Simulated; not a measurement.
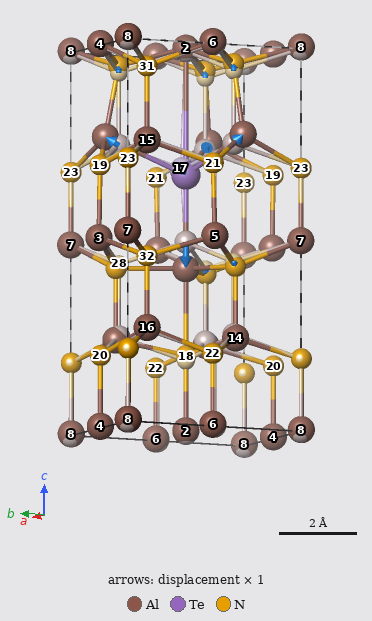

This is a relaxation of a defect cell of composition Al₁₆TeN₁₅. The starting structure is drawn faded, the final one solid; blue arrows show the displacements, at their true length.

The picture is a ball-and-stick view of the cell of the calculation (origin shifted), seen from a free direction.

The calculation used DFT, PBE, plane-wave PAW, default files, scalar-relativistic. (plane-wave cutoff 420 eV; k-point mesh 4 × 4 × 2; occupations fermi dirac; smearing width 0.01 eV; collinear spin; atoms relaxed in a fixed cell; force threshold 0.03 eV/Å; at most 40 steps)

Q: What did the optimiser do to the structure, and how much energy did it gain?

A: Over 7 accepted moves (8 points after the start) the energy falls by 17.327 eV per cell of the calculation. Largest force component: 25 eV/Å at the start, 0.029 eV/Å at the end. 1 step only repeated the SCF at the same geometry. An Al atom moves most: 0.69 Å along −c. Largest moves by element: Al 0.69 Å, Te 0.19 Å, N 0.18 Å. The cell stays as it was. Some distances before and after: Al–N 3.088 → 2.261 Å, Al–Al 3.113 → 2.495 Å, Al–Te 1.897 → 2.440 Å, Al–Te 1.816 → 2.358 Å. New near contacts form, among them: Al–N (3.09 → 2.26 Å). Bond angles that change, for instance: Al–N–Al 110.5° → 83.9°, Te–Al–N 111.9° → 90.9°, Te–Al–N 113.5° → 94.3°. Cost: 5.5 min on 4 threads of Arm Neoverse V2, on a shared host, peak memory 1.9 GiB.

Limits of the set-up: the periodic images lie only 6.2 Å apart, so the values are limited by the cell's size.
